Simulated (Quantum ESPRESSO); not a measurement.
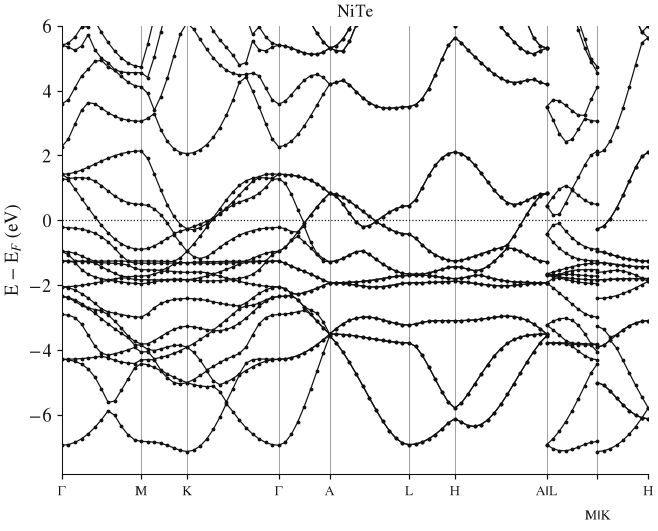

Band structure. Energies are counted from the Fermi level.

Q: What lattice type does the k path imply?

A: A hexagonal (primitive) lattice: the path Γ–M–K–Γ–A–L–H–A|L–M|K–H runs through the special points of its Brillouin zone.

Calculation on NiAs-type NiTe, space group P6_3/mmc, 4 atoms in the cell; a = 3.957 Å, c = 5.354 Å (hexagonal axes).

Level of theory: LDA, JTH 2.0 LDA, collinear spin, ferromagnetic start that ends with little or no moment, no spin-orbit coupling, 6×6×4 k mesh, 680 eV cutoff, Fermi-Dirac smearing of 0.05 eV; code Quantum ESPRESSO 7.5.

Q: Is there a gap at the Fermi level?

A: A metal: bands cross the Fermi level along this path.

Q: Which levels at K lie nearest to the Fermi level?

A: At K the nearest levels lie 0.27 eV below and 2.06 eV above the Fermi level.

The k mesh is coarse. The cutoff lies well under what these potentials need, so the values aren't converged. Spin-orbit coupling is left out, which matters for Te. Bands are joined in order of energy, so crossings between the computed points show as kinks or gaps.

The Quantum ESPRESSO run behind this (4 atoms in its input) took 8.9 min (wall time) on one thread of Intel Xeon 6975P-C (Granite Rapids). The host was shared with other jobs, which can slow a run.
